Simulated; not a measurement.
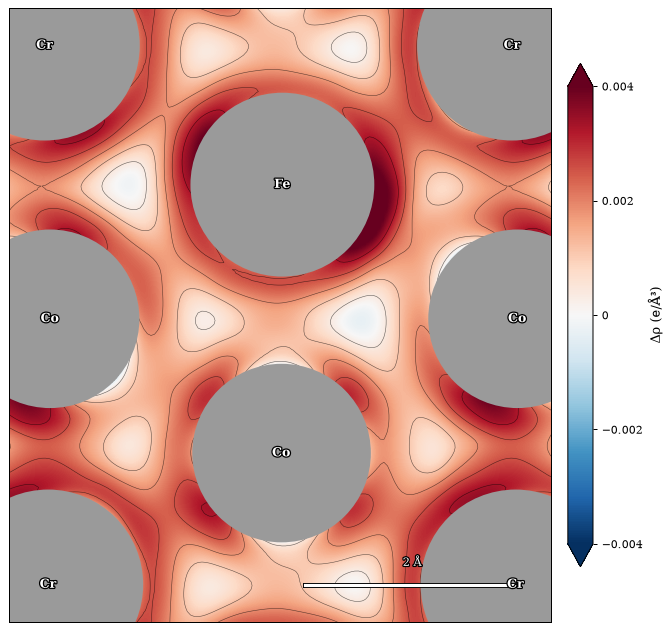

CrFeCoNi: difference of two self-consistent densities at the same geometry, ρ(PBEsol) − ρ(PBE), on the (010) plane of the conventional cell of the magnetic structure. Grey discs cover the cores, where the PAW densities can't be compared. Cores are masked to 0.9 Å (Cr), 0.9 Å (Fe), 0.8 Å (Co) and 0.8 Å (Ni).

Space group Pm; spin-polarised. The cell comes from a database of computed structures, not from a measurement.

Both runs: unnamed code, scalar-relativistic, plane waves and PAW, same cutoff, k-points and PAW files (made with PBE).

### What differs between the two levels of theory?

Against PBE, and outside the masked cores, the largest gain lies at the edge of the masked core of Fe, and the largest loss, 0.0005 e/Å³, lies 1.7 Å from a cobalt nucleus and 1.7 Å from a nickel one.
Bader charges are Cr +0.65, Fe −0.04, Co −0.26 and Ni −0.35 e with PBE and Cr +0.64, Fe −0.04, Co −0.26 and Ni −0.34 e with PBEsol. Among metals such charges hang on how the charge between the atoms is shared out.
At this volume the pressure is −1 GPa with PBE and −11 GPa with PBEsol.
The integrated |spin density| goes from 9.5 to 9.0 μB in the cell of the calculation, and part of the map comes from this change.

Run times: 15 min (PBEsol) and 15 min (base cell), on 2 threads of Arm Neoverse N1 (shared host).
